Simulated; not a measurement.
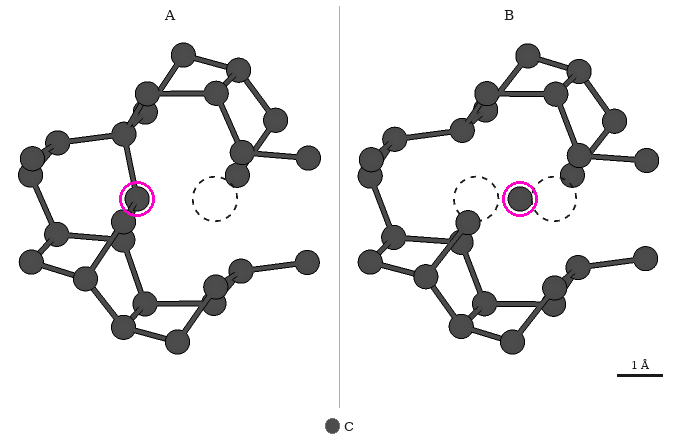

A vacancy jump of carbon in C (P6_3/mmc phase), in a neutral cell with 15 atoms, whose images lie 4.9 Å apart. One frame is the relaxed vacancy; in the other the neighbouring C atom (ringed) was set half-way along its jump of 1.54 Å and all atoms were relaxed in the symmetry of that start. Dashed circles mark empty sites. A ball-and-stick model of the slice 3.8 Å thick through the jump, out to 3.6 Å from its middle, seen across the jump.

All numbers below come from DFT PBE, scalar-relativistic, plane waves, PAW. Settings: plane-wave cutoff 420 eV; k-point mesh 6 × 6 × 6; occupations gaussian; smearing width 0.05 eV; no spin polarisation; atoms relaxed in a fixed cell; force threshold 0.02 eV/Å.

What does the half-way point cost?

Answer. Frame B is the half-way start after relaxation. It lies 3.31 eV above the relaxed vacancy. The atom stays half-way, on the straight line. The symmetry of the start was kept and can hold it there, so for a path with one hump at the middle this is the barrier or an upper bound to it. There it has 6 C as nearest neighbours, the closest at 1.93 Å. Both cells are metallic on the mesh.

Limits of the set-up: the periodic images lie only 4.9 Å apart, so the values are limited by the cell's size.

Of two of the runs behind this (PBE relaxation; inputs of 15 atoms), the shorter needed 39 s of wall time and the longer 83 s, on 4 threads of AMD EPYC 7R43 (Zen 3). Launch command: `dft run input.yaml --threads 4 --pin off --max-ram 9216MiB --backend cpu --events-out ev --progress --plain --runs-dir out`. The hosts were shared, and the program was a development build.
